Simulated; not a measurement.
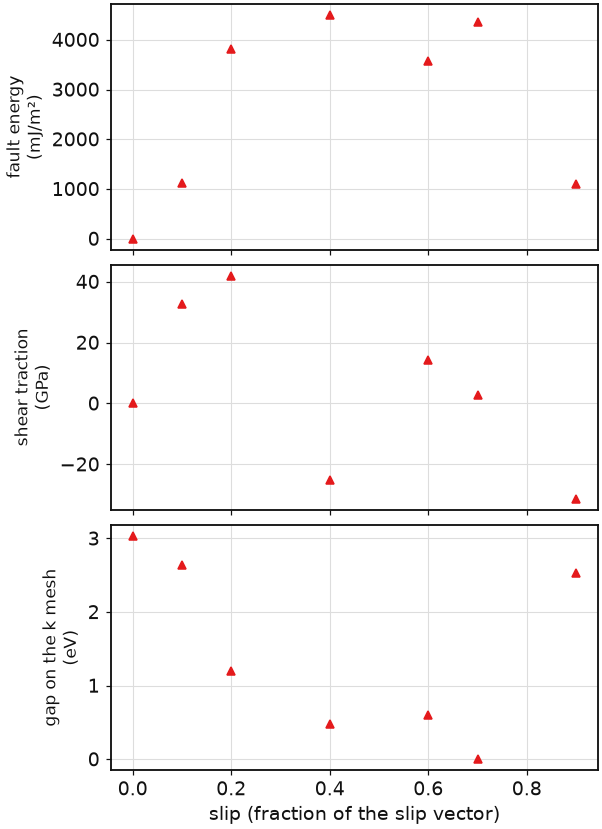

Plotted: fault energy, shear traction and gap on the k mesh against slip for Ga₂O₃, space group C2/m (No. 12).

Starting cell:
```xyz
20
Lattice="1.3884 0.0000 -5.6400 0.0000 3.0391 0.0000 10.8673 0.0000 5.6450" Properties=species:S:1:pos:R:3 pbc="T T T"
Ga    9.5448    0.0000    3.0769
Ga    4.8053    1.5195   -2.5657
Ga    8.1446    0.0000   -0.2493
Ga    2.0167    1.5195   -0.2518
Ga    4.9197    0.0000    0.3657
Ga   11.0476    1.5195    0.3682
Ga    1.9023    0.0000   -3.1832
Ga    6.6418    1.5195    2.4593
O    10.0115    0.0000    4.8503
O     5.2720    1.5195   -0.7922
O     7.6779    0.0000   -2.0227
O     1.5500    1.5195   -2.0252
O    10.8809    0.0000    1.7729
O     4.7531    1.5195    1.7704
O     6.8084    0.0000    1.0546
O     2.0690    1.5195   -4.5879
O     3.0097    0.0000    0.0364
O     9.1376    1.5195    0.0390
O     3.8123    0.0000   -2.8539
O     8.5518    1.5195    2.7886
```

Computed with an electronic-structure code: rigid slide of a crystal across a plane by tilting cell vector c, one fault a cell, unrelaxed, by plane-wave density functional theory with PAW datasets, free energies less that of the undisturbed cell; scalar-relativistic. Level: r2SCAN, no spin polarisation.

wave cutoff 500 eV; k mesh 4×7×2; occupations Gaussian; smearing width 0.05 eV; k shift (0, 0, 0) (mesh steps); start relaxed; height of the cut 0 (fraction of cell vector c); slip vector (1, -1) (multiples of cell vectors a and b).

The points at slip 0.3, 0.5 and 0.8 are left out of the plot. What values does the calculation give there?

```tsv
slip (fraction of the slip vector)	fault energy (mJ/m²)	shear traction (GPa)	gap on the k mesh (eV)
0.3	5470.9	3.03	0.162
0.5	3246.5	-7.64	0.936
0.8	3404.0	-31.05	0.663
```

Keep in mind: gap closes along the scan on a mesh chosen for the insulator; odd k mesh can miss points on the zone edge.

Cost: 10 of the runs behind this (r2SCAN single point; inputs of 20 atoms) took 16 to 33 s of wall time each (median 26 s), on 2 threads of Intel Xeon 6975P-C (Granite Rapids). Launch command: `dft run input.yaml --threads 2 --pin off --max-ram 5120MiB --backend cpu --events-out ev --progress --plain --runs-dir out`. The hosts were shared, so the times are rough. The program was a development build.
